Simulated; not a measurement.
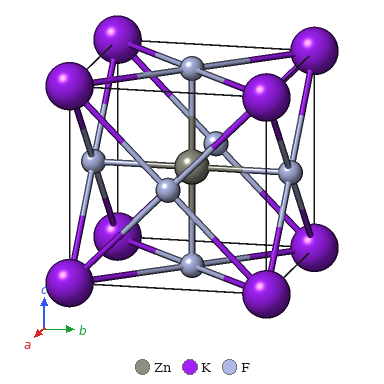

System: KZnF₃, space group Pm-3m (No. 221). The picture shows the conventional cell.

The given structure:
```yaml
crystal:
  lattice:
    - [4.05000, 0.00000, 0.00000]
    - [0.00000, 4.05000, 0.00000]
    - [0.00000, 0.00000, 4.05000]
  atoms:
    - { symbol: Zn, position: [0.50000, 0.50000, 0.50000] }
    - { symbol: K, position: [0.00000, 0.00000, 0.00000] }
    - { symbol: F, position: [0.50000, 0.00000, 0.50000] }
    - { symbol: F, position: [0.00000, 0.50000, 0.50000] }
    - { symbol: F, position: [0.50000, 0.50000, 0.00000] }
```

Method: plane-wave DFT, no spin polarisation; energies at scaled volumes of the given cell, shape and fractions fixed, counted from the fit's minimum, third-order Birch-Murnaghan fit. Level: PBEsol.

k mesh 7×7×7; occupations Fermi–Dirac; smearing width 0.05 eV; potentials built-in PAW; wave cutoff 420 eV; density cutoff 1680 eV.

Describe the result: the energy and pressure against volume. The volume takes the values 12.49, 12.75, 13.02, 13.29, 13.55, 13.82, 14.08 Å³/atom.

A third-order Birch–Murnaghan fit gives V0 = 13.31 Å³/atom, B0 = 79.7 GPa and B′ = 4.8. The energy is 14.21 meV/atom at volume 12.49 Å³/atom and 10.04 meV/atom at 14.08 Å³/atom; the lowest computed point is at volume 13.29 Å³/atom (0.06 meV/atom), and no other minimum shows. The pressure falls from 5.90 GPa at volume 12.49 Å³/atom to −3.95 GPa at 14.08 Å³/atom, and changes sign near 13.31 Å³/atom.

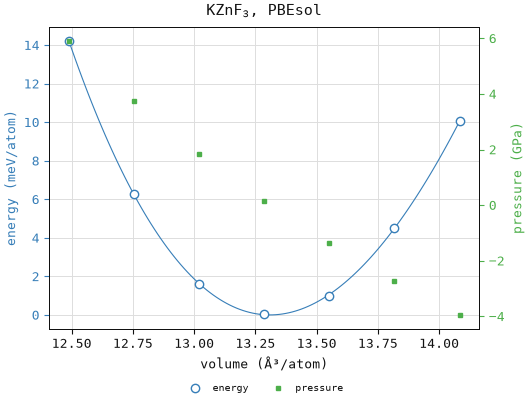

Timing: a run of the PBEsol equation of state behind this (5 atoms in its input) took 16 s (wall time) on one thread of Intel Xeon at 2.3 GHz. The host was shared with other jobs. The program was a development build.
